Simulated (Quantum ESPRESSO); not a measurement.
# MnSe (F-43m) in Quantum ESPRESSO: a series of runs, part 2 of 2

Quantum ESPRESSO 7.5. Earlier steps stand in the parts before.

**3. Band structure, r2SCAN, collinear spin, ferromagnetic start**

File pw.in:

```
&CONTROL
  calculation = 'scf'
  prefix = 'pwscf'
  outdir = './tmp'
  pseudo_dir = './pseudo'
  tprnfor = .true.
  disk_io = 'low'
/
&SYSTEM
  ibrav = 0
  nat = 2
  ntyp = 2
  ecutwfc = 70
  nbnd = 20
  input_dft = 'r2scan'
  occupations = 'smearing'
  smearing = 'fd'
  degauss = 0.00367493
  nspin = 2
  starting_magnetization(1) = 0
  starting_magnetization(2) = 0.2667
  nosym = .true.
/
&ELECTRONS
  conv_thr = 1d-08
  electron_maxstep = 120
  mixing_beta = 0.3
/
ATOMIC_SPECIES
Se    78.9710 Se_ONCV_PBE-1.2.upf
Mn    54.9380 Mn_ONCV_PBE-1.2.upf
CELL_PARAMETERS angstrom
   0.0000000000    2.9100000000    2.9100000000
   2.9100000000    0.0000000000    2.9100000000
   2.9100000000    2.9100000000    0.0000000000
ATOMIC_POSITIONS crystal
Se     0.7500000000    0.7500000000    0.7500000000
Mn     0.0000000000    0.0000000000    0.0000000000
K_POINTS automatic
6 6 6 0 0 0
```

File bands.in:

```
&CONTROL
  calculation = 'bands'
  prefix = 'pwscf'
  outdir = './tmp'
  pseudo_dir = './pseudo'
  disk_io = 'low'
  verbosity = 'high'
/
&SYSTEM
  ibrav = 0
  nat = 2
  ntyp = 2
  ecutwfc = 70
  nbnd = 20
  input_dft = 'r2scan'
  occupations = 'smearing'
  smearing = 'fd'
  degauss = 0.00367493
  nspin = 2
  starting_magnetization(1) = 0
  starting_magnetization(2) = 0.2667
  nosym = .true.
/
&ELECTRONS
  conv_thr = 1d-08
  electron_maxstep = 120
  mixing_beta = 0.3
  diago_full_acc = .true.
  startingwfc = 'random'
/
ATOMIC_SPECIES
Se    78.9710 Se_ONCV_PBE-1.2.upf
Mn    54.9380 Mn_ONCV_PBE-1.2.upf
CELL_PARAMETERS angstrom
   0.0000000000    2.9100000000    2.9100000000
   2.9100000000    0.0000000000    2.9100000000
   2.9100000000    2.9100000000    0.0000000000
ATOMIC_POSITIONS crystal
Se     0.7500000000    0.7500000000    0.7500000000
Mn     0.0000000000    0.0000000000    0.0000000000
K_POINTS crystal
60
 0.0000000000  0.0000000000  0.0000000000 1
 0.0625000000  0.0000000000  0.0625000000 1
 0.1250000000  0.0000000000  0.1250000000 1
 0.1875000000  0.0000000000  0.1875000000 1
 0.2500000000  0.0000000000  0.2500000000 1
 0.3125000000  0.0000000000  0.3125000000 1
 0.3750000000  0.0000000000  0.3750000000 1
 0.4375000000  0.0000000000  0.4375000000 1
 0.5000000000  0.0000000000  0.5000000000 1
 0.5000000000  0.0625000000  0.5625000000 1
 0.5000000000  0.1250000000  0.6250000000 1
 0.5000000000  0.1875000000  0.6875000000 1
 0.5000000000  0.2500000000  0.7500000000 1
 0.4375000000  0.3125000000  0.7500000000 1
 0.3750000000  0.3750000000  0.7500000000 1
 0.3375000000  0.3375000000  0.6750000000 1
 0.3000000000  0.3000000000  0.6000000000 1
 0.2625000000  0.2625000000  0.5250000000 1
 0.2250000000  0.2250000000  0.4500000000 1
 0.1875000000  0.1875000000  0.3750000000 1
 0.1500000000  0.1500000000  0.3000000000 1
 0.1125000000  0.1125000000  0.2250000000 1
 0.0750000000  0.0750000000  0.1500000000 1
 0.0375000000  0.0375000000  0.0750000000 1
 0.0000000000  0.0000000000  0.0000000000 1
 0.0625000000  0.0625000000  0.0625000000 1
 0.1250000000  0.1250000000  0.1250000000 1
 0.1875000000  0.1875000000  0.1875000000 1
 0.2500000000  0.2500000000  0.2500000000 1
 0.3125000000  0.3125000000  0.3125000000 1
 0.3750000000  0.3750000000  0.3750000000 1
 0.4375000000  0.4375000000  0.4375000000 1
 0.5000000000  0.5000000000  0.5000000000 1
 0.5250000000  0.4500000000  0.5250000000 1
 0.5500000000  0.4000000000  0.5500000000 1
 0.5750000000  0.3500000000  0.5750000000 1
 0.6000000000  0.3000000000  0.6000000000 1
 0.6250000000  0.2500000000  0.6250000000 1
 0.5833333333  0.2500000000  0.6666666667 1
 0.5416666667  0.2500000000  0.7083333333 1
 0.5000000000  0.2500000000  0.7500000000 1
 0.5000000000  0.2857142857  0.7142857143 1
 0.5000000000  0.3214285714  0.6785714286 1
 0.5000000000  0.3571428571  0.6428571429 1
 0.5000000000  0.3928571429  0.6071428571 1
 0.5000000000  0.4285714286  0.5714285714 1
 0.5000000000  0.4642857143  0.5357142857 1
 0.5000000000  0.5000000000  0.5000000000 1
 0.4821428571  0.4821428571  0.5357142857 1
 0.4642857143  0.4642857143  0.5714285714 1
 0.4464285714  0.4464285714  0.6071428571 1
 0.4285714286  0.4285714286  0.6428571429 1
 0.4107142857  0.4107142857  0.6785714286 1
 0.3928571429  0.3928571429  0.7142857143 1
 0.3750000000  0.3750000000  0.7500000000 1
 0.6250000000  0.2500000000  0.6250000000 1
 0.5937500000  0.1875000000  0.5937500000 1
 0.5625000000  0.1250000000  0.5625000000 1
 0.5312500000  0.0625000000  0.5312500000 1
 0.5000000000  0.0000000000  0.5000000000 1
```

Potentials or basis: SG15 PBE 1.2.

On the command line:

```sh
> OMP_NUM_THREADS=1 mpirun -n 2 pw.x -nk 2 -in pw.in > pw.out
> OMP_NUM_THREADS=1 mpirun -n 2 pw.x -nk 2 -in bands.in > bands.out
```

pw.out:

```text
This program is part of the open-source Quantum ESPRESSO suite
     for quantum simulation of materials; please cite
         "P. Giannozzi et al., J. Phys.:Condens. Matter 21 395502 (2009);
         "P. Giannozzi et al., J. Phys.:Condens. Matter 29 465901 (2017);
         "P. Giannozzi et al., J. Chem. Phys. 152 154105 (2020);
     in publications or presentations arising from this work. More details at

     IMPORTANT: XC functional enforced from input :
     Exchange-correlation= R2SCAN
                           (   0   0   0   0   0 497 498)
     Any further DFT definition will be discarded
     Please, verify this is what you really want

     K-points division:     npool     =       2
     Subspace diagonalization in iterative solution of the eigenvalue problem:
     a serial algorithm will be used

     G-vector sticks info
     --------------------
     sticks:   dense  smooth     PW     G-vecs:    dense   smooth      PW
     Sum        1159    1159    349                26301    26301    4285

     Using Slab Decomposition

     bravais-lattice index     =            0
     lattice parameter (alat)  =       7.7769  a.u.
     unit-cell volume          =     332.5872 (a.u.)^3
     number of atoms/cell      =            2
     number of atomic types    =            2
     number of electrons       =        21.00
     number of Kohn-Sham states=           20
     kinetic-energy cutoff     =      70.0000  Ry
     charge density cutoff     =     280.0000  Ry
     scf convergence threshold =      1.0E-08
     mixing beta               =       0.3000
     number of iterations used =            8  plain     mixing
     Exchange-correlation= R2SCAN
                           (   0   0   0   0   0 497 498)

     celldm(1)=   7.776906  celldm(2)=   0.000000  celldm(3)=   0.000000
     celldm(4)=   0.000000  celldm(5)=   0.000000  celldm(6)=   0.000000

     crystal axes: (cart. coord. in units of alat)
               a(1) = (   0.000000   0.707107   0.707107 )
               a(2) = (   0.707107   0.000000   0.707107 )
               a(3) = (   0.707107   0.707107   0.000000 )

     reciprocal axes: (cart. coord. in units 2 pi/alat)
               b(1) = ( -0.707107  0.707107  0.707107 )
               b(2) = (  0.707107 -0.707107  0.707107 )
               b(3) = (  0.707107  0.707107 -0.707107 )

     PseudoPot. # 1 for Se read from file:
     Se_ONCV_PBE-1.2.upf
     Pseudo is Norm-conserving, Zval =  6.0
     Generated using ONCVPSP code by D. R. Hamann
     Using radial grid of  602 points,  6 beta functions with:
                l(1) =   0
                l(2) =   0
                l(3) =   1
                l(4) =   1
                l(5) =   2
                l(6) =   2

     PseudoPot. # 2 for Mn read from file:
     Mn_ONCV_PBE-1.2.upf
     Pseudo is Norm-conserving, Zval = 15.0
     Generated using ONCVPSP code by D. R. Hamann
     Using radial grid of  602 points,  6 beta functions with:
                l(1) =   0
                l(2) =   0
                l(3) =   1
                l(4) =   1
                l(5) =   2
                l(6) =   2

     atomic species   valence    mass     pseudopotential
     Se                6.00    78.97100     Se( 1.00)
     Mn               15.00    54.93800     Mn( 1.00)

     Starting magnetic structure
     atomic species   magnetization
     Se              0.000
     Mn              0.267

     No symmetry found

   Cartesian axes

     site n.     atom                  positions (alat units)
         1        Se     tau(   1) = (   1.0606602   1.0606602   1.0606602  )
         2        Mn     tau(   2) = (   0.0000000   0.0000000   0.0000000  )

     number of k points=   112  Fermi-Dirac smearing, width (Ry)=  0.0037

     Number of k-points >= 100: set verbosity='high' to print them.

     Dense  grid:    26301 G-vectors     FFT dimensions: (  45,  45,  45)

     WARNING: libxc functional with ID  497 depends
      on external parameters: check the user_guide of
      QE if you need to modify them or to check their
      default values.

     WARNING: libxc functional with ID  498 depends
      on external parameters: check the user_guide of
      QE if you need to modify them or to check their
      default values.
     Generating pointlists ...
     new r_m :   0.2526 (alat units)  1.9645 (a.u.) for type    1
     new r_m :   0.2526 (alat units)  1.9645 (a.u.) for type    2

     Initial potential from superposition of free atoms

     starting charge      20.9273, renormalised to      21.0000
     Starting wfcs are random

     Self-consistent Calculation

     iteration #  1     ecut=    70.00 Ry     beta= 0.30
     Davidson diagonalization with overlap
     ethr =  1.00E-02,  avg # of iterations = 10.7

     total energy              =    -218.05687273 Ry
     estimated scf accuracy    <       8.83207524 Ry

     total magnetization       =     4.96 Bohr mag/cell
     absolute magnetization    =     4.96 Bohr mag/cell

     iteration #  2     ecut=    70.00 Ry     beta= 0.30
     Davidson diagonalization with overlap
     ethr =  1.00E-02,  avg # of iterations =  1.0

     total energy              =    -218.14795098 Ry
     estimated scf accuracy    <       4.30520775 Ry

     total magnetization       =     4.98 Bohr mag/cell
     absolute magnetization    =     4.98 Bohr mag/cell
[... 81 lines left out ...]
     iteration # 11     ecut=    70.00 Ry     beta= 0.30
     Davidson diagonalization with overlap
     ethr =  2.04E-10,  avg # of iterations =  1.2

     total energy              =    -218.16265289 Ry
     estimated scf accuracy    <       0.00000001 Ry

     total magnetization       =     5.00 Bohr mag/cell
     absolute magnetization    =     5.00 Bohr mag/cell

     iteration # 12     ecut=    70.00 Ry     beta= 0.30
     Davidson diagonalization with overlap
     ethr =  6.64E-11,  avg # of iterations =  1.0

     Magnetic moment per site  (integrated on atomic sphere of radius R)
     atom   1 (R=0.253)  charge=  3.9076  magn=  0.0751
     atom   2 (R=0.253)  charge= 13.0863  magn=  4.4034

     End of self-consistent calculation

     Number of k-points >= 100: set verbosity='high' to print the bands.

     the Fermi energy is     7.5811 ev

!    total energy              =    -218.16265289 Ry
     estimated scf accuracy    <          1.3E-09 Ry
     smearing contrib. (-TS)   =      -0.00000046 Ry
     internal energy E=F+TS    =    -218.16265243 Ry

     The total energy is F=E-TS. E is the sum of the following terms:
     one-electron contribution =    -147.36296691 Ry
     hartree contribution      =      77.54494318 Ry
     xc contribution           =     -26.41588228 Ry
     ewald contribution        =    -121.92874642 Ry

     total magnetization       =     5.00 Bohr mag/cell
     absolute magnetization    =     5.00 Bohr mag/cell

     convergence has been achieved in  12 iterations

     Forces acting on atoms (cartesian axes, Ry/au):

     atom    1 type  1   force =     0.00000005    0.00000005    0.00000010
     atom    2 type  2   force =    -0.00000005   -0.00000005   -0.00000010

     Total force =     0.000000     Total SCF correction =     0.000000
     SCF correction compared to forces is large: reduce conv_thr to get better values

=------------------------------------------------------------------------------=
   JOB DONE.
=------------------------------------------------------------------------------=
```

bands.out:

```text
This program is part of the open-source Quantum ESPRESSO suite
     for quantum simulation of materials; please cite
         "P. Giannozzi et al., J. Phys.:Condens. Matter 21 395502 (2009);
         "P. Giannozzi et al., J. Phys.:Condens. Matter 29 465901 (2017);
         "P. Giannozzi et al., J. Chem. Phys. 152 154105 (2020);
     in publications or presentations arising from this work. More details at
[... 1096 lines left out ...]
   -73.5266 -39.9946 -39.9923 -39.9923  -6.2463   2.1980   4.0531   4.0531
     7.9744   8.9934   9.7017   9.7017   9.7166  12.2817  13.4999  18.1767
    19.6603  19.6603  19.9832  21.7652

=------------------------------------------------------------------------------=
   JOB DONE.
=------------------------------------------------------------------------------=
```

It took 33 min on 2 MPI ranks of Intel Xeon at 2.50GHz (Skylake/Cascade Lake), shared host; peak memory 0.5 GiB.

Results:

```
Free energy                                           : -2968.2541 eV
Band gap on the k mesh                                : 0.78 eV, indirect (least direct gap 0.99 eV)
Band gap along the path                               : 0.78 eV, indirect (least direct gap 0.99 eV)
Net moment                                            : 5.00 μB per cell
Absolute moment                                       : 5.00 μB per cell
Site moments                                          : Se +0.08; Mn +4.40 μB
Valence electrons inside the program's atomic spheres : Se 3.91; Mn 13.09
```

Levels at the corners of the path, in eV from the valence-band top:
Spin up:
| point | band 11 | band 12 | band 13 | band 14 | band 15 | band 16 |
| --- | --- | --- | --- | --- | --- | --- |
| Γ | 0.00 | 0.00 | 0.00 | 0.99 | 5.84 | 5.84 |
| X | -3.53 | -2.59 | -2.59 | 2.55 | 4.09 | 9.90 |
| W | -3.68 | -3.33 | -2.46 | 4.76 | 6.11 | 6.57 |
| K | -3.77 | -3.00 | -2.07 | 3.47 | 5.60 | 8.50 |
| Γ | 0.00 | 0.00 | 0.00 | 0.99 | 5.84 | 5.84 |
| L | -3.91 | -1.04 | -1.04 | 2.82 | 6.23 | 6.23 |
| U | -3.77 | -3.00 | -2.07 | 3.47 | 5.60 | 8.50 |
| W | -3.68 | -3.33 | -2.46 | 4.76 | 6.11 | 6.57 |
| L | -3.91 | -1.04 | -1.04 | 2.82 | 6.23 | 6.23 |
| K | -3.77 | -3.00 | -2.07 | 3.47 | 5.60 | 8.50 |
| U | -3.77 | -3.00 | -2.07 | 3.47 | 5.60 | 8.50 |
| X | -3.53 | -2.59 | -2.59 | 2.55 | 4.09 | 9.90 |
Spin down:
```csv
point,band 6,band 7,band 8,band 9,band 10,band 11
Γ,-2.85,-2.85,-2.85,2.04,2.04,2.15
X,-5.00,-3.15,-3.15,0.78,1.79,2.50
W,-4.31,-4.13,-3.32,0.97,1.77,2.38
K,-4.61,-3.95,-3.03,1.03,1.92,2.14
Γ,-2.85,-2.85,-2.85,2.04,2.04,2.15
L,-5.14,-2.85,-2.85,1.97,2.16,2.16
U,-4.61,-3.95,-3.03,1.03,1.92,2.14
W,-4.31,-4.13,-3.32,0.97,1.77,2.38
L,-5.14,-2.85,-2.85,1.97,2.16,2.16
K,-4.61,-3.95,-3.03,1.03,1.92,2.14
U,-4.61,-3.95,-3.03,1.03,1.92,2.14
X,-5.00,-3.15,-3.15,0.78,1.79,2.50
```

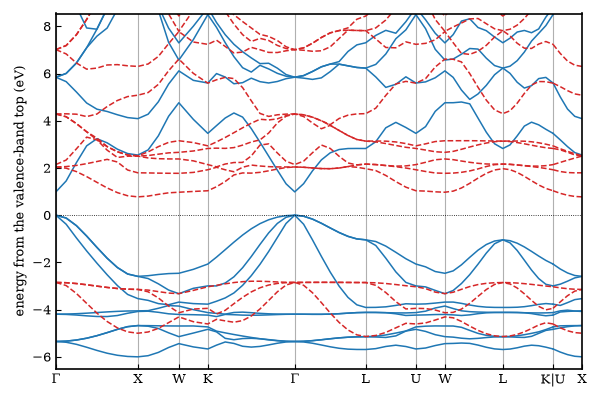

Bands along the path; spin up solid blue, spin down dashed red. Deeper bands lie below the picture.

Caveat: the potentials were made for another functional, which shifts forces and pressure; a cell with one magnetic atom can't hold antiferromagnetic order, which such compounds often take. r2SCAN opens gaps a little over a GGA but as a rule still falls short of measured ones.

**4. For comparison**

An earlier run on the cell as given: functional PBEsol; potentials or basis GBRV 1.5 PBEsol; cutoff 612 eV; density cutoff 4898 eV; k mesh 8 × 8 × 8; occupations fermi-dirac, width 0.05 eV; collinear spin, ferromagnetic start; starting moments [0.0, 4.0] μB.

- Pressure: -0.3 GPa
- Band gap on the k mesh: none (metal or under the smearing width)
- Net moment: 4.88 μB per cell
- Absolute moment: 4.88 μB per cell
- Site moments: Se +0.08; Mn +4.19 μB
- Valence electrons inside the program's atomic spheres: Se 3.85; Mn 13.11

**5. Summary**

| task | level | potentials or basis | k mesh | cutoff (eV) | form of the LDA correlation | SCF threshold | symmetry | gap on the mesh (eV) | pressure (GPa) | moment (μB) |
| --- | --- | --- | --- | --- | --- | --- | --- | --- | --- | --- |
| band structure | LDA | GBRV 1.5 LDA | 8 × 8 × 8 | 612 | PZ81 | 4e-10 Ry | - | none | -3.3 | 4.78 |
| band structure | r2SCAN | SG15 PBE 1.2 | 6 × 6 × 6 | 952 | - | 1e-08 Ry | off | 0.78 | - | 5.00 |
| single point | PBEsol | GBRV 1.5 PBEsol | 8 × 8 × 8 | 612 | - | 4e-10 Ry | - | none | -0.3 | 4.88 |

Alike in all rows: spin collinear, ferromagnetic start; cell as given; smearing fermi-dirac 0.05 eV.

Caveats: a cell with one magnetic atom can't hold antiferromagnetic order, which such compounds often take; semilocal functionals often make such compounds metallic where correlation or magnetic order opens a gap, which also shifts bond lengths (some runs); some levels on the path didn't converge (some runs); the potentials were made for another functional, which shifts forces and pressure (some runs).

Total energies depend on the potentials used, so only differences within one code and one set of settings carry meaning.
